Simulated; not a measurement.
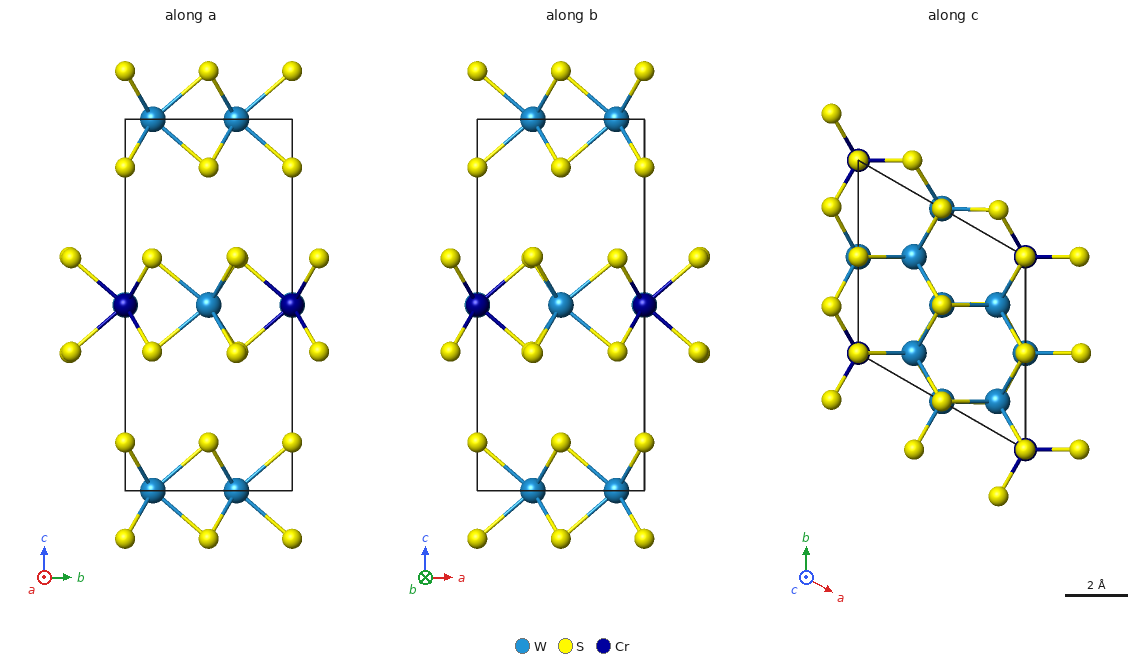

Ball-and-stick drawing of the structure, looking along the a axis, along the b axis and along the c axis. The frame is the simulation cell; atoms at its boundary are shown with their periodic copies. Some atoms of the next cells are drawn as well.

Unit-cell dimensions: a = 6.31 Å, b = 6.31 Å, c = 12.15 Å, α = 90.00°, β = 90.00°, γ = 120.00°.

The composition is CrW$_{7}$S$_{16}$.

Give the coordination environment of Cr.

Answer. Each Cr has six S in a trigonal prismatic arrangement at about 2.3 Å. Not all metal-metal contacts are counted.

To which atoms is each W bonded?

Answer. Each W has six S in a trigonal prismatic arrangement at about 2.4 Å. Not all metal-metal contacts are counted.

What is the topology of the bonding, in broad terms?

Answer. The bonds build WS2 and CrW3S8 layers parallel to (001).

Its origin is a structure listed in the Materials Project, repeated into a supercell with a point defect put in. The atoms were relaxed in a fixed cell with DFT PBE+D3(BJ), scalar-relativistic, plane waves, PAW.

The PBE+D3(BJ) relaxation behind this (24 atoms in its input) took 1.8 min (wall time) on 4 threads of AMD EPYC 7R43 (Zen 3), with a peak memory of 1.5 GiB. Command: `dft run input.yaml --threads 4 --pin off --max-ram 10240MiB --backend cpu --events-out ev --progress --plain --runs-dir out`. The host was shared, so the time is rough. The program was a development build.
